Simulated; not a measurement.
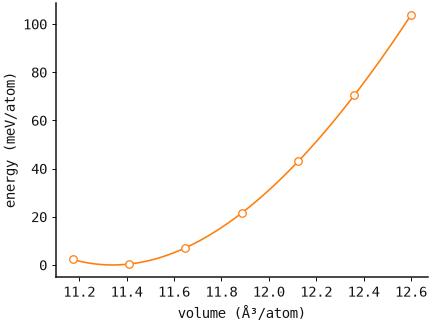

The plot gives the computed energy against volume for RuN, space group F-43m (No. 216).

Structure:
```
CELL_PARAMETERS angstrom
0.00000 2.28214 2.28214
2.28214 0.00000 2.28214
2.28214 2.28214 0.00000
ATOMIC_POSITIONS crystal
Ru 0.00000 0.00000 0.00000
N 0.25000 0.25000 0.25000
```

How it was computed, with an electronic-structure code: plane-wave DFT, no spin polarisation; energies at scaled volumes of the given cell, shape and fractions fixed, counted from the fit's minimum, third-order Birch-Murnaghan fit. Level: HSE06.

k mesh 6×6×6; occupations Fermi–Dirac; smearing width 0.05 eV; potentials built-in PAW; wave cutoff 420 eV; density cutoff 1680 eV.

From this curve and the settings, what does the calculation give for the pressure at the same points?

The pressure falls from 4.53 GPa at volume 11.17 Å³/atom to −23.99 GPa at 12.60 Å³/atom, and changes sign near 11.34 Å³/atom.

```json
{"volume (Å³/atom)": "11.17", "pressure (GPa)": "4.53"}
{"volume (Å³/atom)": "11.41", "pressure (GPa)": "-1.74"}
{"volume (Å³/atom)": "11.65", "pressure (GPa)": "-7.27"}
{"volume (Å³/atom)": "11.89", "pressure (GPa)": "-12.18"}
{"volume (Å³/atom)": "12.12", "pressure (GPa)": "-16.55"}
{"volume (Å³/atom)": "12.36", "pressure (GPa)": "-20.48"}
{"volume (Å³/atom)": "12.60", "pressure (GPa)": "-23.99"}
```

The HSE06 equation of state behind this (2 atoms in its input) needed 77 s (wall time) on 2 threads of AMD EPYC 7R13 (Zen 3). The host was shared, so the time is rough. The program was a development build.
